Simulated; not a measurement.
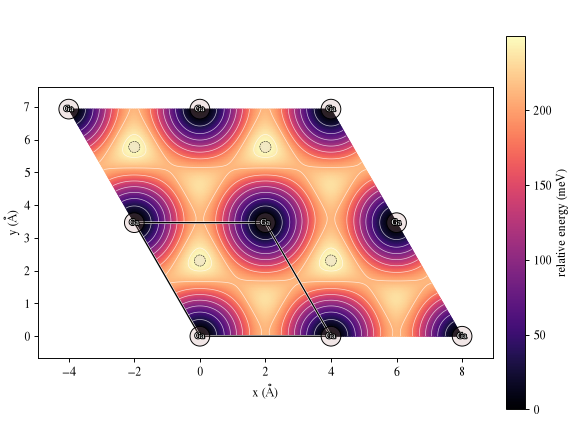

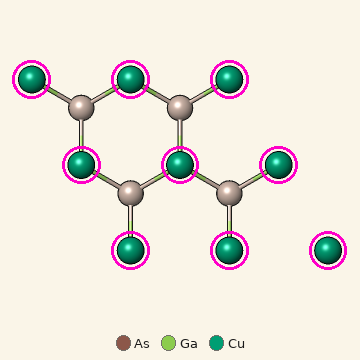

Energy landscape of Cu on a GaAs(001) slab cut from the P6_3mc phase, its upper half relaxed before the scan (8 atoms of substrate and one adsorbate in a 1 × 1 cell). Cu is moved over the surface cell at a fixed height above a rigid substrate; the origin of the map has the adsorbate above Ga8; the height is held at 3.40 Å. Places are given modulo a cell vector. The map is drawn in real space over the plane of the surface. Grid: 6 × 6 points; 10 points were computed and 26 follow by symmetry. All energies are given in meV relative to the lowest grid point. With one adsorbate in each 1 × 1 cell, its nearest image is 4.0 Å away, so neighbouring adsorbates interact. At a fixed height the lowest place need not be the adsorption site. Computed with an electronic-structure code, DFT PBE+D3(BJ), scalar-relativistic, plane waves, PAW. Settings: cutoff 420 eV, k-mesh 9×9×1, gaussian smearing 0.05 eV, spin-polarised.

In the figure: a smooth colour map with a few white contour lines, labelled circles for the atoms of the top layer and small ones for the second layer, the outline of one cell of the 2 × 2 shown. Between grid points the surface is interpolated. The second picture is the structure at the lowest point; rings mark the moved atoms.

Question: Describe this landscape.

Answer: The lowest grid point is at the top site over a surface Ga atom, (0/6, 0/6) of the cell vectors. No other kind of well shows on this grid. The highest grid point, a threefold hollow over a second-layer As atom, (2/6, 4/6) of the cell vectors, lies 250 meV above the lowest. On the interpolated surface the easiest way out of the lowest well to its copy in the next cell or period passes a barrier of about 210 meV.

The values on the grid:

```
second ↓, first →  0/6  1/6  2/6  3/6  4/6  5/6
              5/6   49  130  217  217  130   49
              4/6  155  217  250  217  155  124
              3/6  213  217  217  213  207  207
              2/6  155  130  155  207  234  207
              1/6   49   49  124  207  207  124
              0/6    0   49  155  213  155   49
```

The input of one point:

```yaml
crystal:
  lattice:
    - [3.9999822066, 0.0, 0.0]
    - [-1.9999911033, 3.4640862056, 0.0]
    - [0.0, 0.0, 28.1580515867]
  atoms:
    - { symbol: As, position: [0.3333333333, 0.6666666667, 0.1420552835] }
    - { symbol: Ga, position: [0.6666666667, 0.3333333333, 0.171635251] }
    - { symbol: As, position: [0.6666666667, 0.3333333333, 0.2592233464] }
    - { symbol: Ga, position: [0.3333333333, 0.6666666667, 0.2888033139] }
    - { symbol: As, position: [0.3333333333, 0.6666666667, 0.3778379586] }
    - { symbol: Ga, position: [0.6666666667, 0.3333333333, 0.4059998582] }
    - { symbol: As, position: [0.6666666667, 0.3333333333, 0.4969956223] }
    - { symbol: Ga, position: [0.3333333333, 0.6666666667, 0.5241148004] }
    - { symbol: Cu, position: [0.3333333333, 0.6666666667, 0.6448617913], spin: 1.0 }
basis:
  ecutwfc: 420
kpoints:
  mp_grid: { grid: [9, 9, 1] }
hamiltonian:
  xc: pbe
  pseudopotentials: { kind: paw, paw: { folder: soft_1 } }
  dispersion: d3bj
scf:
  occupations: { method: gaussian, width: 0.05 }
output:
  forces: true
  eigenvalues: true
  populations: true
magnetization:
  spin_polarized: true
efield:
  axis: 3
  dipole_correction: true
  ramp_width: 0.04
```

The whole map (10 points run) took 22 min on 4 threads of Arm Neoverse V1, with other jobs on the host.
